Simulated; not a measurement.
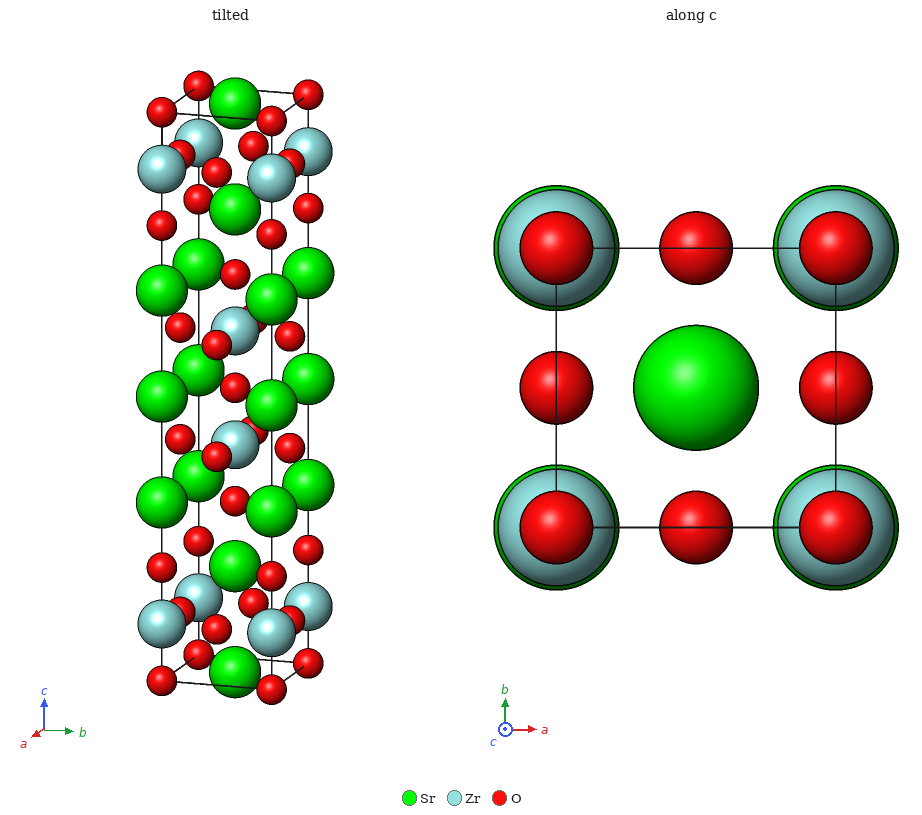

This spheres-only model is shown slightly off an axis and along the c axis. Lines trace the edges of the conventional unit cell.

Sr$_{3}$Zr$_{2}$O$_{7}$, space group I4/mmm (No. 139), a = 4.138 Å, b = 4.138 Å, c = 20.957 Å, α = 90.00°, β = 90.00°, γ = 90.00°. Starting structure: a structure listed in the Materials Project. Earlier steps of the study, as a rule a relaxation of our own, may have changed the cell and positions, so they can lie some per cent off the listed ones. A calculation with the program used it as input.

This one geometry was computed with an electronic-structure code (DFT, plane waves, PAW) at five levels of theory: PBE with spin-orbit coupling, PBE0, HSE06, PBE and r2SCAN. It was relaxed beforehand with r2SCAN.

Q: Which level gives the highest pressure at this volume, and what does that say about its equilibrium volume?

A: Highest: PBE with spin-orbit coupling (2.6 GPa) and PBE (2.6 GPa), which points to the largest equilibrium volume. Lowest, with the smallest volume: PBE0 (-1.1 GPa) and HSE06 (-1.0 GPa). Levels within 0.5 GPa of each other can't be told apart.

Q: How does the band gap change with the level of theory?

A: PBE with spin-orbit coupling: a gap of 3.26 eV, indirect; PBE: a gap of 3.26 eV, indirect; r2SCAN: a gap of 3.79 eV, indirect; HSE06: a gap of 4.75 eV, indirect; PBE0: a gap of 5.50 eV, indirect.

Q: Collect the results in a table.

A:
| level | cutoff (eV) | k-mesh of the run's cell | gap (eV) | pressure (GPa) |
| --- | --- | --- | --- | --- |
| PBE with spin-orbit coupling | 420 | 8×8×8 | 3.26 | 2.6 |
| PBE0 | 420 | 6×6×6 | 5.50 | -1.1 |
| HSE06 | 420 | 6×6×6 | 4.75 | -1.0 |
| PBE | 420 | 8×8×8 | 3.26 | 2.6 |
| r2SCAN | 500 | 8×8×8 | 3.79 | 0.0 |

Gaps are taken on the k-mesh or band path of each run.

Cost: 5 timed runs behind this (inputs of 12 atoms) took 9.3 s to 5.4 min of wall time each (median 22 s), on one NVIDIA H100 GPU, with 2 threads of AMD EPYC 7R13 (Zen 3). Among them: PBE band structure, 9.3 s; r2SCAN single point, 11 s; PBE0 single point, 4.2 min; HSE06 single point, 5.4 min. This isn't a like-for-like benchmark. The hosts were shared with other jobs. The program was a development build.
